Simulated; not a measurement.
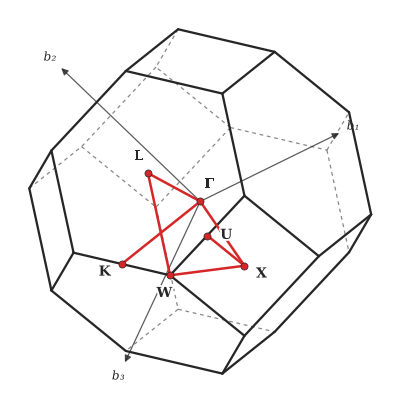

Crystal: ZnO, the input geometry of an electronic-structure calculation (not necessarily at equilibrium). The first Brillouin zone and its special points. Symmetry computed with spglib at a tolerance of 0.002 Å; standard conventional cell.

Space group F-43m (No. 216); a = 4.618 Å, b = 4.618 Å, c = 4.618 Å, α = 90.00°, β = 90.00°, γ = 90.00°.

Labels and path follow the convention of Hinuma et al. (2017), as computed by seekpath; the arrows show the directions of the reciprocal primitive vectors b₁, b₂, b₃, in which coordinates are given; lengths include the factor 2π.

Question: List the special points with their coordinates and distances from Γ.

Answer:
| point | k₁ | k₂ | k₃ | length of k (1/Å) |
| --- | --- | --- | --- | --- |
| Γ | 0 | 0 | 0 | 0.000 |
| X | 1/2 | 0 | 1/2 | 1.361 |
| L | 1/2 | 1/2 | 1/2 | 1.178 |
| W | 1/2 | 1/4 | 3/4 | 1.521 |
| K | 3/8 | 3/8 | 3/4 | 1.443 |
| U | 5/8 | 1/4 | 5/8 | 1.443 |

Question: What is the zone's volume?

Answer: (2π)³ over the primitive cell's volume of 24.62 Å³: 10.1 Å⁻³.

Cost: the PBE single point behind this (16 atoms in its input) needed 2.2 s of wall time on 4 threads of Arm Neoverse V2, with a peak memory of 0.59 GiB. The command was `dft run input.yaml --threads 4 --pin off --max-ram 8192MiB --backend cpu --events-out ev --progress --plain --runs-dir out`. The host was shared, and the program was a development build.
